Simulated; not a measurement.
## SnSe2: 7 runs along one coordinate

System: SnSe2 (P1, 3 atoms in the cell).
Method: DFT PBE+D3(BJ), scalar-relativistic, plane waves, PAW, no spin polarisation.

The 7 runs differ only in the geometry, by a shift of atoms along one path in a fixed cell. The shift s is measured from run 4: Sn1 moves along the Cartesian direction (0.71, 0.71, 0.00), and Se2 and Se3 with it in fixed proportion. The structure derives from an entry of the Crystallography Open Database.

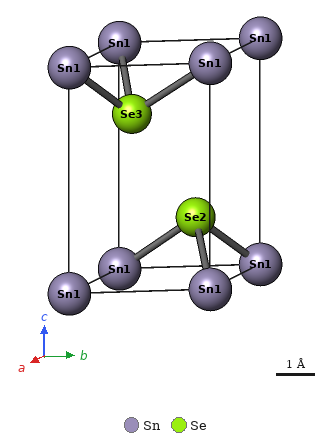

Figure 1. The structure of run 4 (ball-and-stick view of the cell of the calculation, seen slightly off an axis; atoms are numbered from 1 in the order of the input). An atom can appear more than once, as a periodic image.

## Input of run 4
```yaml
crystal:
  lattice:
    - [3.8109987816, 0.0, 0.0]
    - [-1.9054993908, 3.3004217586, 0.0]
    - [0.0, 0.0, 6.137]
  atoms:
    - { symbol: Sn, position: [0.0131700326, 0.009641133, 0.0] }
    - { symbol: Se, position: [0.3234346707, 0.6594203427, 0.25] }
    - { symbol: Se, position: [0.6567680041, 0.3260870094, 0.75] }
basis:
  ecutwfc: 420
kpoints:
  mp_grid: { grid: [12, 12, 6] }
hamiltonian:
  xc: pbe
  dispersion: d3bj
scf:
  occupations: { method: gaussian, width: 0.05 }
output:
  forces: true
  stress: true
  eigenvalues: true
```

Command:
```bash
dft run input.yaml --threads 2 --pin off --max-ram 5120MiB --backend cpu --events-out ev --progress --plain --runs-dir out
```

Run 5 differs from it as follows:
```diff
-    - { symbol: Sn, position: [0.0131700326, 0.009641133, 0.0] }
-    - { symbol: Se, position: [0.3234346707, 0.6594203427, 0.25] }
-    - { symbol: Se, position: [0.6567680041, 0.3260870094, 0.75] }
+    - { symbol: Sn, position: [0.0219500543, 0.016068555, 0.0] }
+    - { symbol: Se, position: [0.3168355623, 0.6545894601, 0.25] }
+    - { symbol: Se, position: [0.6501688956, 0.3212561267, 0.75] }
```

## Results, with one run withheld

| run | shift s of Sn1 (Å) | free energy per atom, from the lowest run given (meV) | pressure (GPa) | gap on the mesh (eV) | force along the path (eV/Å) |
| --- | --- | --- | --- | --- | --- |
| 1 | −0.1650 | 46.41 | 4.09 | 0.68 | 2.519 |
| 2 | −0.1050 | 9.15 | 3.24 | 0.70 | 1.224 |
| 3 | −0.0150 | 0.00 | 3.02 | 0.71 | −0.608 |
| 4 | 0.0000 | 3.80 | 3.11 | 0.70 | −0.914 |
| 5 | 0.0300 | ? | ? | ? | ? |
| 6 | 0.0450 | 24.54 | 3.59 | 0.69 | −1.859 |
| 7 | 0.0600 | 34.65 | 3.82 | 0.69 | −2.185 |

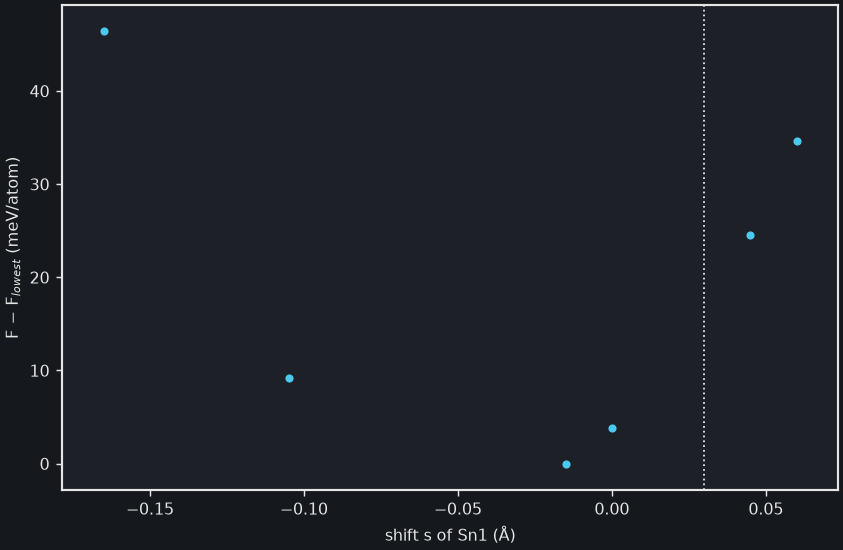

Figure 2. Free energy per atom of the runs given; the dotted line marks run 5.

Fit the runs given and predict run 5.

A cubic polynomial in the coordinate, fitted to the 6 runs given, misses them by at most 0.07 meV per atom. With x = s + 0.0300, it reads F = −2.377 + 103.81 x + 3425.2 x² − 150.86 x³ (meV per atom). At run 5 it gives 16.15 meV per atom, and the run itself gives 16.05. The slope of the fit gives a force −dF/ds of −1.540 eV/Å along the path (summed over the atoms that move), and the printed forces give −1.539 eV/Å. The fit has its minimum at s = −0.0451 Å.

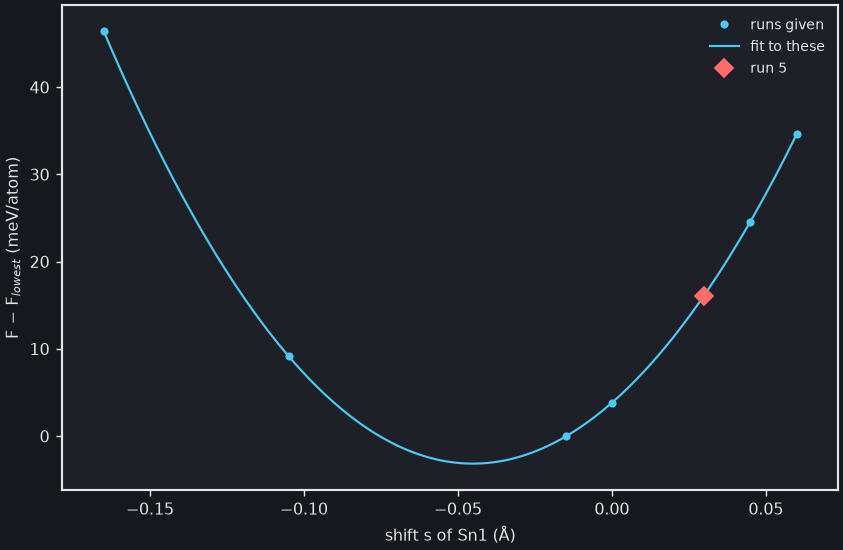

Figure 3. The fit and the withheld run.

## Output, shortened to warnings, some set-up lines, iterations and results (run 5)
```
Basis set: ecut = 420 eV, 1485 PW (Γ), exchange–correlation on 54×54×90 points (8 copies of the dense FFT grid, shifted against one another)
Symmetry: 1 space group operations
k-points: 436 of 864 (time reversal used)
Initial density: superposition of atomic densities (neutral atoms: chi_scale 0, normalization atom), corrected by the library's trained network
[...]
SCF iter   1: F=—  HF=-16964.311267 eV  |F-HF|=—  |Δ(HF+E_count)|=         —  Δρ=1.61e-3  dr2=3.05e-3  ethr=1.77e-3  ⟨swp⟩=6.5  Hψ=54295  notcnv=0
SCF iter   2: F=—  HF=-16964.309957 eV  |F-HF|=—  |Δ(HF+E_count)|=   1.31e-3  Δρ=7.39e-4  dr2=2.76e-4  ethr=6.63e-6  ⟨swp⟩=2.9  Hψ=25804  notcnv=0  defer=71
SCF iter   3: F=—  HF=-16964.310048 eV  |F-HF|=—  |Δ(HF+E_count)|=   9.08e-5  Δρ=3.38e-4  dr2=4.81e-5  ethr=6.00e-7  ⟨swp⟩=2.0  Hψ=21800  notcnv=0
SCF iter   4: F=—  HF=-16964.310085 eV  |F-HF|=—  |Δ(HF+E_count)|=   3.65e-5  Δρ=1.06e-4  dr2=5.27e-6  ethr=1.05e-7  ⟨swp⟩=2.0  Hψ=15252  notcnv=0
SCF iter   5: F=—  HF=-16964.310090 eV  |F-HF|=—  |Δ(HF+E_count)|=   5.48e-6  Δρ=1.89e-5  dr2=2.88e-7  ethr=1.15e-8  ⟨swp⟩=2.0  Hψ=15260  notcnv=0
SCF iter   6: F=-16964.310090 eV  HF=-16964.310090 eV  |F-HF|=3.49e-8  |Δ(HF+E_count)|=   3.41e-7  Δρ=6.27e-6  dr2=3.80e-8  ethr=2.17e-10  ⟨swp⟩=5.6  Hψ=51570  notcnv=0
SCF 1 converged in 6 iterations: F = -16964.310090 eV  dr2 = 3.80e-8
SCF converged after 6 iterations
Free energy (F): -16964.310090 eV
Harris-Foulkes:  -16964.310090 eV  (|F-HF|=3.49e-8)
Internal energy: -16964.310090 eV  (E = F + TS)
E sigma→0 (E₀):  -16964.310090 eV
Fermi energy:    8.494424 eV
--- Per-component energies (eV) ---
  E_band       = -858.007873
  E_kinetic    = 426.744223
  E_local      = -6093.040560  (includes V_loc(G=0)·N_el)
  E_nonlocal   = -1222.496355
  E_hartree    = 3123.941082
  E_xc         = -590.551815
  E_vxc        = -292.306526  (∫ρ·V_xc dr)
  E_paw        = -7963.767194  (= ΣΔE_a)
  E_vpaw       = 75.213654  (= ΣTr[D̂ρ^β])
  E_aug_tail   = -0.001200  (compensation charges beyond the density's cutoff)
  E_ewald      = -4644.055066
  E_disp       = -1.083205  (pairwise vdW)
  E_smearing   = -0.000000  (= −TS)
  E_closure    = -0.000000  (closes the sum)
  Σ components = -16964.310090   (vs F -16964.310090, Δ=0.00e0)
--- Forces (eV/Å), atoms counted from 1 ---
  atom   1  Sn    -0.62121201    -0.62111733     0.01589323
  atom   2  Se     0.22278277     0.31050081     0.81973512
  atom   3  Se     0.39842584     0.31061310    -0.83562773
  max |Σ_I F_I| component: 3.42e-6 eV/Å
--- Stress (GPa, compression-positive) ---
        2.871157       0.204390      -0.570472
        0.204390       2.866267      -0.000433
       -0.570472      -0.000433       4.447248
  P = ⅓ Tr σ = 3.3949 GPa (33.949 kbar)
```

Run times: 7 timed runs behind this (PBE+D3(BJ) single point; inputs of 3 atoms) took 39 to 46 s of wall time each (median 40 s), on 2 threads of Intel Xeon Platinum 8259CL (Skylake/Cascade Lake). The hosts were shared, and the program was a development build.
